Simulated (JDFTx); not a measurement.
# BP (F-43m) in JDFTx: tuning davidson-band-ratio

Aim: find the choice of davidson-band-ratio that runs BP fastest, at PBE. This setting moves, with any that are tied to it; all else stays.

Program: JDFTx 1.7.0 (patched build). These are calculated values, not measurements. Logs are shortened: lines on timing, memory, paths and dates and some standing lists are left out, and cuts for length are marked. The log counts tension as positive stress, the text compression.

### 1 Starting point

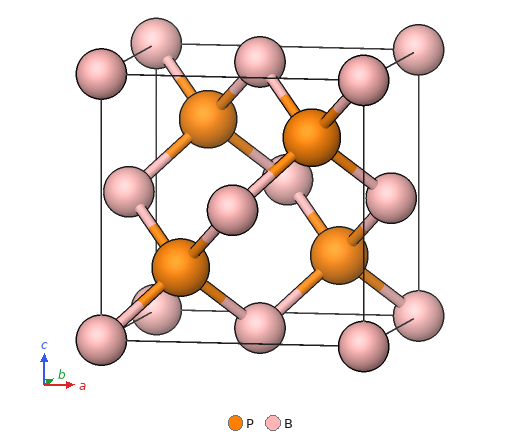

The structure, seen slightly off an axis (phosphorus orange, boron pink).

### 2 With davidson-band-ratio 1

Input file BP.in:

```
lattice \
    0.0000000000     4.2877885768     4.2877885768 \
    4.2877885768     0.0000000000     4.2877885768 \
    4.2877885768     4.2877885768     0.0000000000
coords-type Lattice
ion P      0.7500000000     0.7500000000     0.7500000000 1
ion B      0.0000000000     0.0000000000     0.0000000000 1

ion-species pseudo/P.upf
ion-species pseudo/B.upf
elec-cutoff 38 304
elec-ex-corr gga-PBE
kpoint-folding 10 10 10
elec-smearing Fermi 0.0018374661
elec-n-bands 9
electronic-SCF nIterations 100 energyDiffThreshold 1e-09
electronic-minimize nIterations 30 energyDiffThreshold 1e-7
davidson-band-ratio 1
forces-output-coords Cartesian

dump-name run.$VAR
dump End Ecomponents EigStats BandEigs Kpoints Forces Stress
```

Potentials or basis: PseudoDojo-SR-PBE-0.5-standard with smoothed tails.

The run is started by

```console
$ jdftx -c 8 -i BP.in -o BP.out
```

It took 75 s on 8 threads of Arm Neoverse N1, host not shared; peak memory 0.08 GiB.

The run converged. Its results:

```
Free energy            : -258.0990 eV
Pressure               : 1.0 GPa
Band gap on the k mesh : 1.25 eV, indirect (least direct gap 3.41 eV)
Loewdin charges        : P +0.71; B -0.66 e
```

### 3 With davidson-band-ratio 1.1

BP.in, as its differences from that of step 2:

```diff
@@ -17,3 +17,3 @@
 electronic-minimize nIterations 30 energyDiffThreshold 1e-7
-davidson-band-ratio 1
+davidson-band-ratio 1.1
 forces-output-coords Cartesian
```

Potentials or basis: PseudoDojo-SR-PBE-0.5-standard with smoothed tails.

The run is started by

```console
$ jdftx -c 8 -i BP.in -o BP.out
```

Wall time 76 s (8 threads of Arm Neoverse N1, host not shared); peak memory 0.08 GiB.

It converged, with:

```
Free energy            : -258.0990 eV
Pressure               : 1.0 GPa
Band gap on the k mesh : 1.25 eV, indirect (least direct gap 3.41 eV)
Loewdin charges        : P +0.71; B -0.66 e
```

### 4 With davidson-band-ratio 1.3

BP.in, as its differences from that of step 3:

```diff
@@ -17,3 +17,3 @@
 electronic-minimize nIterations 30 energyDiffThreshold 1e-7
-davidson-band-ratio 1.1
+davidson-band-ratio 1.3
 forces-output-coords Cartesian
```

The run is started by

```console
$ jdftx -c 8 -i BP.in -o BP.out
```

Wall time 75 s (8 threads of Arm Neoverse N1, host not shared); peak memory 0.08 GiB.

The run converged. Its results:

| Property | Result |
| --- | --- |
| Free energy | -258.0990 eV |
| Pressure | 1.0 GPa |
| Band gap on the k mesh | 1.25 eV, indirect (least direct gap 3.41 eV) |
| Loewdin charges | P +0.71; B -0.66 e |

### 5 With davidson-band-ratio 1.6

BP.in, as its differences from that of step 4:

```diff
@@ -17,3 +17,3 @@
 electronic-minimize nIterations 30 energyDiffThreshold 1e-7
-davidson-band-ratio 1.3
+davidson-band-ratio 1.6
 forces-output-coords Cartesian
```

The run is started by

```console
$ jdftx -c 8 -i BP.in -o BP.out
```

It took 71 s on 8 threads of Arm Neoverse N1, host not shared; peak memory 0.08 GiB.

The run converged. Its results:

```
Free energy            : -258.0990 eV
Pressure               : 1.0 GPa
Band gap on the k mesh : 1.25 eV, indirect (least direct gap 3.41 eV)
Loewdin charges        : P +0.71; B -0.66 e
```

### 6 With davidson-band-ratio 2

BP.in, as its differences from that of step 5:

```diff
@@ -17,3 +17,3 @@
 electronic-minimize nIterations 30 energyDiffThreshold 1e-7
-davidson-band-ratio 1.6
+davidson-band-ratio 2
 forces-output-coords Cartesian
```

Potentials or basis: PseudoDojo-SR-PBE-0.5-standard with smoothed tails.

The run is started by

```console
$ jdftx -c 8 -i BP.in -o BP.out
```

The program printed:

```text
*************** JDFTx 1.7.0 (patched build) ***************

Input parsed successfully to the following command list (including defaults):
[... the input with its defaults ...]

---------- Setting up symmetries ----------

Found 48 point-group symmetries of the bravais lattice
Found 24 space-group symmetries with basis
Applied RMS atom displacement 0 bohrs to make symmetries exact.

---------- Initializing the Grid ----------
R =
[            0      4.28779      4.28779  ]
[      4.28779            0      4.28779  ]
[      4.28779      4.28779            0  ]
unit cell volume = 157.663
G =
[  -0.732684   0.732684   0.732684  ]
[   0.732684  -0.732684   0.732684  ]
[   0.732684   0.732684  -0.732684  ]
Minimum fftbox size, Smin = [  48  48  48  ]
Chosen fftbox size, S = [  48  48  48  ]

---------- Initializing tighter grid for wavefunction operations ----------
R =
[            0      4.28779      4.28779  ]
[      4.28779            0      4.28779  ]
[      4.28779      4.28779            0  ]
unit cell volume = 157.663
G =
[  -0.732684   0.732684   0.732684  ]
[   0.732684  -0.732684   0.732684  ]
[   0.732684   0.732684  -0.732684  ]
Minimum fftbox size, Smin = [  36  36  36  ]
Chosen fftbox size, S = [  36  36  36  ]

---------- Exchange Correlation functional ----------
Initalized PBE GGA exchange.
Initalized PBE GGA correlation.

---------- Setting up pseudopotentials ----------
Width of ionic core gaussian charges (only for fluid interactions / plotting) set to 0

Reading pseudopotential file 'pseudo/P.upf':
  'P' pseudopotential, 'PBE' functional
  Generated using ONCVPSP code by D. R. Hamann
  5 valence electrons, 2 orbitals, 6 projectors, 1001 radial grid points, with lMax = 2
    3S    l: 0   occupation:  2.0   eigenvalue: -0.513364
    3P    l: 1   occupation:  3.0   eigenvalue: -0.202372
  Core radius for overlap checks: 1.66 bohrs.

Reading pseudopotential file 'pseudo/B.upf':
  'B' pseudopotential, 'PBE' functional
  Generated using ONCVPSP code by D. R. Hamann
  3 valence electrons, 2 orbitals, 4 projectors, 1001 radial grid points, with lMax = 1
    2S    l: 0   occupation:  2.0   eigenvalue: -0.347027
    2P    l: 1   occupation:  1.0   eigenvalue: -0.132548
  Core radius for overlap checks: 1.18 bohrs.

Initialized 2 species with 2 total atoms.

Folded 1 k-points by 10x10x10 to 1000 k-points.

---------- Setting up k-points, bands, fillings ----------
Adding inversion symmetry to k-mesh for non-inversion-symmetric unit cell.
Reduced to 47 k-points under symmetry.
Computing the number of bands and number of electrons
Calculating initial fillings.
nElectrons:   8.000000   nBands: 9   nStates: 47

----- Setting up reduced wavefunction bases (one per k-point) -----
average nbasis = 1764.131 , ideal nbasis = 1764.004

---------- Setting up ewald sum ----------
Optimum gaussian width for ewald sums = 1.947439 bohr.
Real space sum over 1331 unit cells with max indices [  5  5  5  ]
Reciprocal space sum over 2197 terms with max indices [  6  6  6  ]

---------- Allocating electronic variables ----------
Initializing wave functions:  linear combination of atomic orbitals
Note: number of bands (9) exceeds available atomic orbitals (8)
P pseudo-atom occupations:   s ( 2 )  p ( 3 )
B pseudo-atom occupations:   s ( 2 )  p ( 1 )
	FillingsUpdate:  mu: +0.396232400  nElectrons: 8.000000
LCAOMinimize: Iter:   0  F: -9.4038757713715029  |grad|_K:  4.068e-03  alpha:  1.000e+00
	FillingsUpdate:  mu: +0.392014421  nElectrons: 8.000000
LCAOMinimize: Iter:   1  F: -9.4179155632795606  |grad|_K:  1.630e-04  alpha:  4.628e-01  linmin:  5.169e-01  cgtest: -6.487e-01
	FillingsUpdate:  mu: +0.391765175  nElectrons: 8.000000
[... 6 lines of inner loops ...]
LCAOMinimize: Iter:   4  F: -9.4179516420885587  |grad|_K:  3.142e-08  alpha:  9.510e-01  linmin: -2.588e-04  cgtest:  6.521e-04
	FillingsUpdate:  mu: +0.391907416  nElectrons: 8.000000
LCAOMinimize: Iter:   5  F: -9.4179516420895961  |grad|_K:  1.011e-08  alpha:  5.615e-01  linmin: -1.247e-02  cgtest:  1.976e-02
LCAOMinimize: Converged (|Delta F|<1.000000e-06 for 2 iters).

-------- Electronic minimization -----------
Will mix electronic density at each iteration.
	FillingsUpdate:  mu: +0.391907416  nElectrons: 8.000000
	FillingsUpdate:  mu: +0.351448670  nElectrons: 8.000000
SCF: Cycle:  0   F: -9.483193925391474   dF: -6.524e-02   |Residual|: 6.876e-02   |deigs|: 1.930e-01
	FillingsUpdate:  mu: +0.355876939  nElectrons: 8.000000
SCF: Cycle:  1   F: -9.484715709360721   dF: -1.522e-03   |Residual|: 3.413e-02   |deigs|: 9.311e-03
	FillingsUpdate:  mu: +0.361112837  nElectrons: 8.000000
SCF: Cycle:  2   F: -9.484952666895937   dF: -2.370e-04   |Residual|: 4.116e-03   |deigs|: 5.122e-03
	FillingsUpdate:  mu: +0.361701384  nElectrons: 8.000000
SCF: Cycle:  3   F: -9.484960962839645   dF: -8.296e-06   |Residual|: 1.351e-03   |deigs|: 5.833e-04
	FillingsUpdate:  mu: +0.361761576  nElectrons: 8.000000
SCF: Cycle:  4   F: -9.484961489736291   dF: -5.269e-07   |Residual|: 6.978e-04   |deigs|: 6.016e-05
	FillingsUpdate:  mu: +0.361885124  nElectrons: 8.000000
SCF: Cycle:  5   F: -9.484961753447420   dF: -2.637e-07   |Residual|: 8.654e-05   |deigs|: 1.096e-04
	FillingsUpdate:  mu: +0.361885737  nElectrons: 8.000000
SCF: Cycle:  6   F: -9.484961762741909   dF: -9.294e-09   |Residual|: 3.019e-05   |deigs|: 3.291e-05
	FillingsUpdate:  mu: +0.361889693  nElectrons: 8.000000
SCF: Cycle:  7   F: -9.484961764873113   dF: -2.131e-09   |Residual|: 5.449e-06   |deigs|: 3.110e-05
	FillingsUpdate:  mu: +0.361890105  nElectrons: 8.000000
SCF: Cycle:  8   F: -9.484961765363412   dF: -4.903e-10   |Residual|: 2.240e-06   |deigs|: 5.401e-04
	FillingsUpdate:  mu: +0.361889922  nElectrons: 8.000000
SCF: Cycle:  9   F: -9.484961765508610   dF: -1.452e-10   |Residual|: 7.833e-07   |deigs|: 7.479e-05
SCF: Converged (|Delta E|<1.000000e-09 for 2 iters).

Setting wave functions to eigenvectors of Hamiltonian

# Stress tensor in Cartesian coordinates [Eh/a0^3]:
[  -3.3648e-05            0            0  ]
[            0  -3.3648e-05            0  ]
[            0            0  -3.3648e-05  ]

# Ionic positions in lattice coordinates:
ion P   0.750000000000000   0.750000000000000   0.750000000000000 1
ion B   0.000000000000000   0.000000000000000   0.000000000000000 1

# Forces in Cartesian coordinates:
force P   0.000000000000000  -0.000000000000000   0.000000000000000 1
force B  -0.000000000000000   0.000000000000000   0.000000000000000 1

# Energy components:
   Eewald =      -10.4916197707563548
       EH =        0.6306489166307887
     Eloc =       -2.3879101216517524
      Enl =        1.0304657565473414
      Exc =       -3.3221829994548169
 Exc_core =        0.4118758285123569
       KE =        4.6437606263175120
-------------------------------------
     Etot =       -9.4849617638549244
       TS =        0.0000000016536854
-------------------------------------
        F =       -9.4849617655086096

IonicMinimize: Iter:   0  F: -9.484961765508610  |grad|_K:  1.958e-35
IonicMinimize: Converged (|grad|_K<1.000000e-04).

#--- Lowdin population analysis ---
# oxidation-state P +0.715
# oxidation-state B -0.658

Dumping 'run.eigStats' ...
	eMin: -0.228521 at state 0 ( [ +0.000000 +0.000000 +0.000000 ] spin 0 )
	HOMO: +0.339568 at state 0 ( [ +0.000000 +0.000000 +0.000000 ] spin 0 )
	mu  : +0.361890
	LUMO: +0.385566 at state 27 ( [ +0.000000 +0.400000 +0.400000 ] spin 0 )
	eMax: +0.898502 at state 30 ( [ +0.000000 +0.500000 +0.500000 ] spin 0 )
	HOMO-LUMO gap: +0.045999
	Optical gap  : +0.125214 at state 0 ( [ +0.000000 +0.000000 +0.000000 ] spin 0 )
Done!
[note: mu as printed may lie anywhere between the filled and the empty levels]
```

Run time: 61 s. Hardware: 8 threads of Arm Neoverse N1, host not shared; peak memory 0.08 GiB.

What came out:

| Property | Result |
| --- | --- |
| Free energy | -258.0990 eV |
| Pressure | 1.0 GPa |
| Band gap on the k mesh | 1.25 eV, indirect (least direct gap 3.41 eV) |
| Loewdin charges | P +0.71; B -0.66 e |

### 7 The series at a glance

| davidson-band-ratio | energy less the last converged row (meV/atom) | SCF cycles | wall time (s) | peak memory (GiB) |
| --- | --- | --- | --- | --- |
| 1 | 0.00 | 13 | 75 | 0.08 |
| 1.1 | 0.00 | 13 | 76 | 0.08 |
| 1.3 | 0.00 | 13 | 75 | 0.08 |
| 1.6 | 0.00 | 12 | 71 | 0.08 |
| 2 | 0.00 | 10 | 61 | 0.08 |

Fastest here: 2 (61 s), level within noise with 1.6; slowest of those that converged: 1.1 (76 s). These are single runs, one after another on one machine, so differences under about a fifth mean little.
